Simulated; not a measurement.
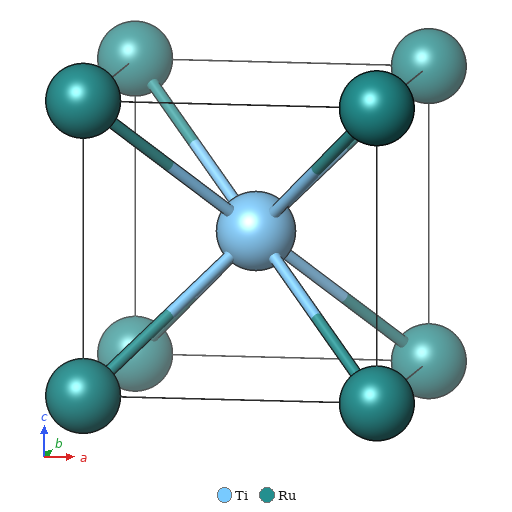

System: a slab cut from TiRu (slab content Ti₄Ru₄), space group Pm-3m (No. 221). The picture shows the bulk cell.

The given structure:
```
CELL_PARAMETERS angstrom
3.08133 0.00000 0.00000
0.00000 3.08133 0.00000
0.00000 0.00000 3.08133
ATOMIC_POSITIONS crystal
Ti 0.50000 0.50000 0.50000
Ru 0.00000 0.00000 0.00000
```

One of the inputs:
```
crystal:
  lattice:
    - [3.0813333791, 0.0, 0.0]
    - [0.0, 3.0813333791, 0.0]
    - [0.0, 0.0, 25.7846668269]
  atoms:
    - { symbol: Ti, position: [0.5, 0.5, 0.2908705414] }
    - { symbol: Ru, position: [0.0, 0.0, 0.3506218153] }
    - { symbol: Ti, position: [0.5, 0.5, 0.4103730892] }
    - { symbol: Ru, position: [0.0, 0.0, 0.4701243631] }
    - { symbol: Ti, position: [0.5, 0.5, 0.5298756369] }
    - { symbol: Ru, position: [0.0, 0.0, 0.5896269108] }
    - { symbol: Ti, position: [0.5, 0.5, 0.6493781847] }
    - { symbol: Ru, position: [0.0, 0.0, 0.7091294586] }
basis:
  ecutwfc: 420
kpoints:
  mp_grid: { grid: [11, 11, 1] }
hamiltonian:
  xc: pbe
scf:
  occupations: { method: gaussian, width: 0.1 }
output:
  forces: true
  eigenvalues: true
  write_density: true
  write_potential: true
  elf: true
  volumetric_format: npy
relax:
  adjacent_minimum: "off"
  f_tol: 0.02
  max_steps: 60
efield:
  axis: 3
  dipole_correction: true
  ramp_width: 0.04
```

Command:
```bash
dft run input.yaml --threads 1 --pin off --max-ram 3072MiB --backend cpu --events-out ev --progress --plain --runs-dir out
```

Method: spacing and rumpling of the atomic planes of a slab cut from the relaxed bulk cell along the Miller plane (conventional indices), bottom to top, after all atoms relax, plane waves with PAW datasets, Γ-centred k mesh. Level: PBE, no spin polarisation.

- space group in which the indices count: 221
- Miller index h: 1
- Miller index k: 0
- Miller index l: 0
- top plane: Ru
- bottom plane: Ti
- planes: 8
- surface cell: (1, 1)
- slab thickness as cut: 10.78 Å
- vacuum: 15 Å
- surface area: 9.495 Å²
- surface a: 3.081 Å
- surface b: 3.081 Å
- surface angle: 90 °
- slab atoms: 8
- wave cutoff: 420 eV
- k mesh: 11×11×1
- occupations: Gaussian
- smearing width: 0.1 eV
- boundary: dipole corrected

Describe the result: the spacing change of each pair of planes. The cases: 1–2; 2–3; 3–4; 4–5; 5–6; 6–7; 7–8.

The least value, −0.295 Å, is that of 7–8, and the largest, 0.134 Å, that of 6–7.

| pair of planes | spacing change (Å) | spacing to next (Å) | content of the two planes |
| --- | --- | --- | --- |
| 1–2 | −0.145 | 1.396 | Ti and Ru |
| 2–3 | 0.101 | 1.641 | Ru and Ti |
| 3–4 | −0.067 | 1.474 | Ti and Ru |
| 4–5 | 0.074 | 1.614 | Ru and Ti |
| 5–6 | −0.106 | 1.435 | Ti and Ru |
| 6–7 | 0.134 | 1.674 | Ru and Ti |
| 7–8 | −0.295 | 1.245 | Ti and Ru |

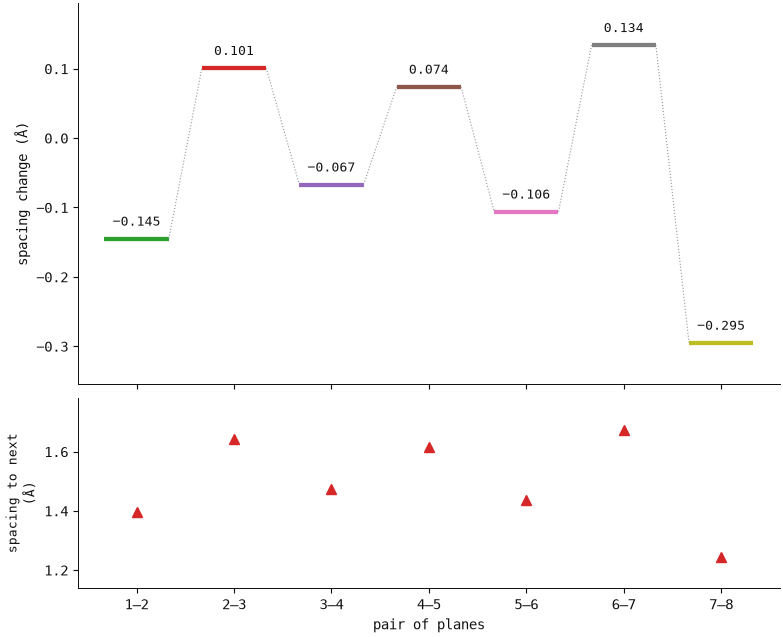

Keep in mind: xc potential rough in thin density.

Wall times: PBE cell relaxation (2 atoms), 22 s on one thread of Intel Xeon Platinum 8259CL (Skylake/Cascade Lake); PBE single point (2 runs, 2 to 8 atoms), 1.9 to 66 s each on one thread (processor not recorded); PBE relaxation (8 atoms), 7.2 min on one thread (processor not recorded). The times give a sense of scale, and aren't a controlled comparison. Some hosts were shared, so the times are rough. The program was a development build.
